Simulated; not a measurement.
# Energy of CrB along an even scaling of the cell

System: CrB (Cmcm, 4 atoms in the cell).
Method: Kohn-Sham DFT of a periodic cell, PBEsol, all-electron LAPW, scalar-relativistic, spin-polarised.

The 7 runs differ only in the geometry, by an even scaling of the cell at fixed fractional positions. The structure derives from an entry of the Crystallography Open Database.

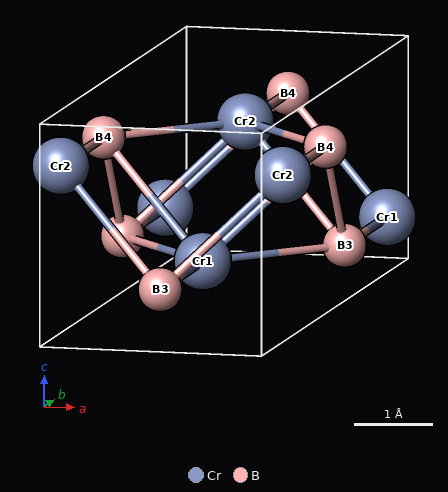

Figure 1. The structure of run 4 (ball-and-stick view of the cell 2 times as large as that of the calculation, set on its symmetry axes, seen slightly off an axis; atoms are numbered from 1 in the order of the input). An atom can appear more than once, as a periodic image.

**Input of run 4**
```yaml
crystal:
  lattice:
    - [1.4845, -3.929, 0.0]
    - [1.4845, 3.929, 0.0]
    - [0.0, 0.0, 2.932]
  atoms:
    - { symbol: Cr, position: [0.1445, 0.8555, 0.25], spin: 3.0 }
    - { symbol: Cr, position: [0.8555, 0.1445, 0.75], spin: 3.0 }
    - { symbol: B, position: [0.435, 0.565, 0.25] }
    - { symbol: B, position: [0.565, 0.435, 0.75] }
kpoints:
  mp_grid: { grid: [10, 10, 9] }
scf:
  occupations: { method: fermi_dirac, width: 0.05 }
hamiltonian:
  xc: pbesol
  pseudopotentials: { kind: all_electron, lapw: { basis_error: 0.001 } }
magnetization:
  spin_polarized: true
output:
  forces: true
  stress: true
  eigenvalues: true
```

Command:
```bash
dft run input.yaml --threads 4 --pin off --max-ram 12288MiB --backend cpu --events-out ev --progress --plain --runs-dir out
```

Run 3 differs from it as follows:
```diff
-    - [1.4845, -3.929, 0.0]
-    - [1.4845, 3.929, 0.0]
-    - [0.0, 0.0, 2.932]
+    - [1.4745366125, -3.9026300779, 0.0]
+    - [1.4745366125, 3.9026300779, 0.0]
+    - [0.0, 0.0, 2.9123215547]
```

**Results, with one run withheld**

```tsv
run	volume per atom (Å³)	free energy per atom, from the lowest run given (meV)	pressure (GPa)
1	8.038	1.03	4.49
2	8.209	0.00	−2.43
3	8.380	?	?
4	8.551	18.25	−14.25
5	8.722	36.19	−19.28
6	8.893	59.23	−23.80
7	9.064	86.84	−27.86
```

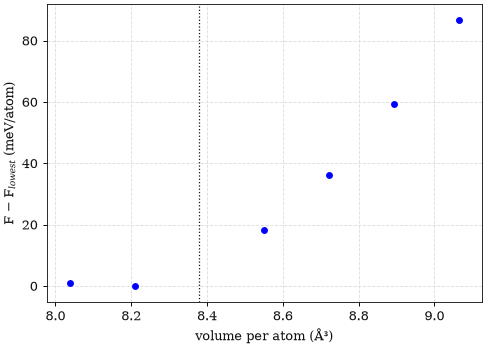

Figure 2. Free energy per atom of the runs given; the dotted line marks run 3.

Fit the runs given and predict run 3.

A cubic polynomial in V^(−2/3) (the Birch–Murnaghan form), fitted to the 6 runs given, misses them by under 0.01 meV per atom. With x = V^(−2/3) − 0.23885 Å⁻², it reads F = 19.669 − 4947.3 x + 3.0325e+05 x² + 59830 x³ (meV per atom). At run 3 it gives 5.98 meV per atom, and the run itself gives 5.98. The slope of the fit gives a pressure −dF/dV of −8.66 GPa there, and the run prints −8.65 GPa. The fit has its minimum at 8.147 Å³ per atom, where V d²F/dV² gives 325 GPa. Cell shape and fractional positions are held, so this is the stiffness under even scaling; the relaxed bulk modulus wasn't computed.

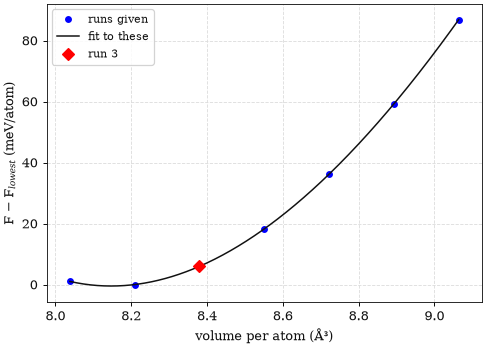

Figure 3. The fit and the withheld run.

**Output, shortened to warnings, some set-up lines, iterations and results (run 3)**
```
WARN: the starting moments were not kept: the SCF closed with an absolute magnetisation of 5.1e-7 μB, where they sum to 6 μB in size (2 sites). That is at most 0.1 of that sum. Measured as dr2_m measures the in/out step, that magnetisation stands 2.8e-14 eV from none, at or under the dr2_threshold of 1.0e-7 eV: it is no larger than a step whose dr2_m would equal this threshold. The system may …
Basis set: ecut = 303.3159972429996 eV, 395 PW (Γ), FFT grids on a1+a2, a2, a3, exchange–correlation at level 2
Symmetry: 8 space group operations
k-points: 155 of 900
Initial density: superposition of atomic densities (chi_scale 0.1, normalization cell)
[...]
SCF iter   1: F=—  HF=-58480.725607 eV  |F-HF|=—  |Δ(HF+E_count)|=         —  Δρ=1.25e-1 (↑1.25e-1 ↓7.54e-2)  dr2=5.09e0  dr2_m=2.44e0  M=1.026 μB ∫|m|=1.182 μB  β_m=0.30  …
SCF iter   2: F=—  HF=-58481.995790 eV  |F-HF|=—  |Δ(HF+E_count)|=    1.27e0  Δρ=7.62e-2 (↑7.62e-2 ↓5.47e-2)  dr2=1.11e0  dr2_m=1.20e0  M=1.019 μB ∫|m|=1.170 μB  β_m=0.48  …
SCF iter   3: F=—  HF=-58482.630823 eV  |F-HF|=—  |Δ(HF+E_count)|=   6.35e-1  Δρ=4.59e-2 (↑4.59e-2 ↓2.50e-2)  dr2=8.75e-1  dr2_m=2.90e-1  M=0.484 μB ∫|m|=0.592 μB  β_m=0.53  …
SCF iter   4: F=—  HF=-58482.701456 eV  |F-HF|=—  |Δ(HF+E_count)|=   7.06e-2  Δρ=4.94e-3 (↑4.94e-3 ↓2.98e-3)  dr2=2.19e-2  dr2_m=2.17e-3  M=0.110 μB ∫|m|=0.167 μB  β_m=0.76  …
SCF iter   5: F=—  HF=-58482.710004 eV  |F-HF|=—  |Δ(HF+E_count)|=         —  Δρ=1.57e-3 (↑1.57e-3 ↓1.46e-3)  dr2=5.39e-4  dr2_m=4.57e-4  M=-0.017 μB ∫|m|=0.018 μB  β_m=0.88  …
SCF iter   6: F=—  HF=-58482.714384 eV  |F-HF|=—  |Δ(HF+E_count)|=   4.38e-3  Δρ=3.82e-4 (↑3.82e-4 ↓2.82e-4)  dr2=4.00e-5  dr2_m=2.01e-5  M=-0.007 μB ∫|m|=0.009 μB  β_m=0.94  …
SCF iter   7: F=—  HF=-58482.714446 eV  |F-HF|=—  |Δ(HF+E_count)|=   6.17e-5  Δρ=1.03e-4 (↑8.81e-5 ↓1.03e-4)  dr2=2.02e-5  dr2_m=5.95e-8  M=-0.000 μB ∫|m|=0.001 μB  β_m=0.97  …
SCF iter   8: F=—  HF=-58482.714443 eV  |F-HF|=—  |Δ(HF+E_count)|=   3.27e-6  Δρ=4.40e-5 (↑4.40e-5 ↓2.57e-5)  dr2=1.83e-6  dr2_m=1.01e-7  M=0.000 μB ∫|m|=0.001 μB  β_m=0.86  …
SCF iter   9: F=—  HF=-58482.714442 eV  |F-HF|=—  |Δ(HF+E_count)|=   3.69e-7  Δρ=6.89e-6 (↑6.89e-6 ↓6.04e-6)  dr2=5.63e-8  dr2_m=2.63e-9  M=0.000 μB ∫|m|=0.000 μB  β_m=0.86  …
SCF iter  10: F=—  HF=-58482.714442 eV  |F-HF|=—  |Δ(HF+E_count)|=   3.35e-8  Δρ=2.35e-6 (↑2.02e-6 ↓2.35e-6)  dr2=1.27e-9  dr2_m=1.17e-9  M=-0.000 μB ∫|m|=0.000 μB  β_m=0.93  …
SCF iter  11: F=—  HF=-58482.714442 eV  |F-HF|=—  |Δ(HF+E_count)|=  2.26e-10  Δρ=7.84e-7 (↑6.51e-7 ↓7.84e-7)  dr2=8.66e-11  dr2_m=1.38e-10  M=-0.000 μB ∫|m|=0.000 μB  …
SCF iter  12: F=—  HF=-58482.714442 eV  |F-HF|=—  |Δ(HF+E_count)|=  5.09e-11  Δρ=1.03e-7 (↑6.77e-8 ↓1.03e-7)  dr2=7.97e-12  dr2_m=5.73e-13  M=0.000 μB ∫|m|=0.000 μB  β_m=0.93 …
SCF iter  13: F=-58482.714442 eV  HF=-58482.714442 eV  |F-HF|=7.28e-12  |Δ(HF+E_count)|=  2.18e-11  Δρ=7.33e-8 (↑7.33e-8 ↓6.41e-8)  dr2=9.10e-12  dr2_m=2.20e-14  M=0.000 μB …
SCF 1 converged in 13 iterations: F = -58482.714442 eV  dr2 = 9.10e-12
WARN: the starting moments were not kept: the SCF closed with an absolute magnetisation of 5.1e-7 μB, where they sum to 6 μB in size (2 sites). That is at most 0.1 of that sum. Measured as dr2_m measures the in/out step, that magnetisation stands 2.8e-14 eV from none, at or under the dr2_threshold …
SCF converged after 13 iterations
Magnetization: 0.0000 μB (19.0000 up, 19.0000 down)
Absolute magnetization: 0.0000 μB (∫|ρ↑−ρ↓|)
Spin contamination: 0.0000 ħ² per cell (⟨S²⟩ above its minimum at these occupations)
Per-site moments (μB) at R_I (Å): [(2.2874959881846735e-7, 1.2624781644380083), (2.2874959881846735e-7, 1.2624781644380083), (-1.8975676141508302e-8, 0.8874101885121765), (-1.8975676141508302e-8, 0.8874101885121765)]
Free energy (F): -58482.714442 eV
Harris-Foulkes:  -58482.714442 eV  (|F-HF|=7.28e-12)
Internal energy: -58482.692003 eV  (E = F + TS)
E sigma→0 (E₀):  -58482.703223 eV
Entropy (-TS):   -0.022439 eV (-5.610 meV/atom)
Fermi energy:    18.533997 eV
--- Per-component energies (eV) ---
  E_band       = -869.288688
  E_kinetic    = 59128.056029
  E_xc         = -2815.316643
  E_electrostatic = -114795.431389  (all electrons and nuclei)
  E_smearing   = -0.022439  (= −TS)
  E_closure    = 0.000000  (closes the sum)
[...]
```

Warnings of the run: some starting moments were not kept.

Time and hardware: 7 timed runs behind this (PBEsol single point; inputs of 4 atoms) needed 30 to 34 s of wall time each (median 32 s), on 4 threads of Arm Neoverse V2. The hosts were shared with other jobs. The program was a development build.
